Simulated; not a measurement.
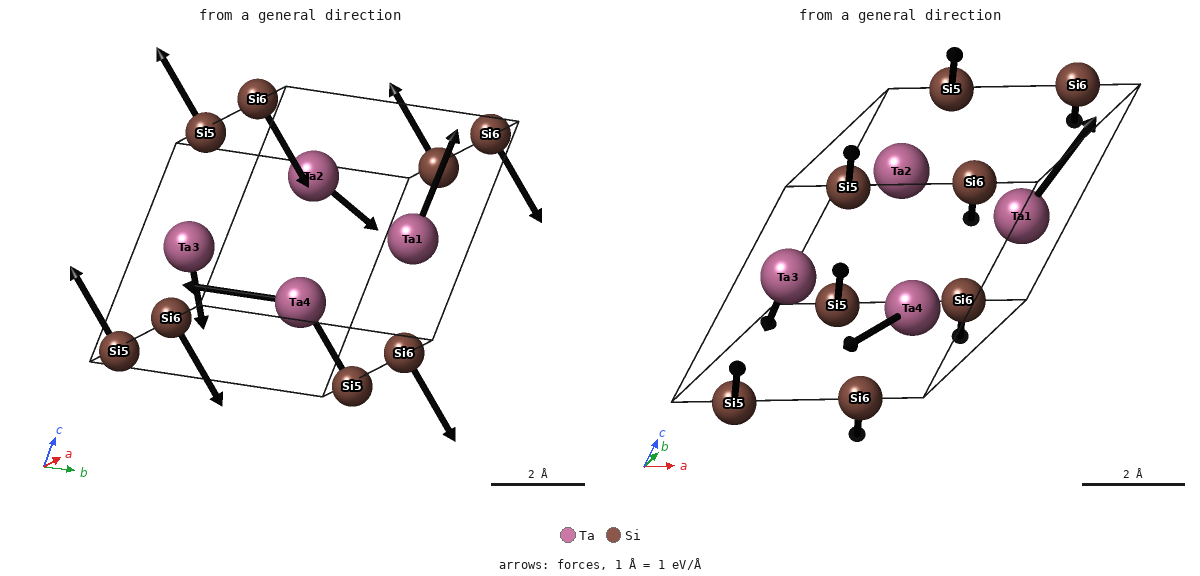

The image is a spheres-only drawing of a crystal, viewed from two general directions. The outline marks the cell (the run's own, in a reduced setting). The arrows are the computed forces on the atoms.

System: Ta2Si. The numbers come from an electronic-structure code, DFT PBE, scalar-relativistic, plane waves, PAW, using a cutoff energy of 420 eV, k-points about 0.20 Å⁻¹ apart, Gaussian smearing of 0.1 eV, no spin polarisation.

Are the atoms in equilibrium?

Answer. No. The atoms still feel forces of up to about 2.1 eV/Å, far above a usual threshold of 0.01 to 0.03 eV/Å.

State the average force for each kind of atom.

Answer. Mean magnitudes: about Ta 1.7 eV/Å, Si 1.8 eV/Å.

Its origin is a structure listed in the Materials Project. The cell was then strained or its atoms displaced on purpose. It was run through an electronic-structure code as a DFT input.

The PBE single point behind this (6 atoms in its input) needed 55 s on one thread (processor not recorded). The program was a development build.
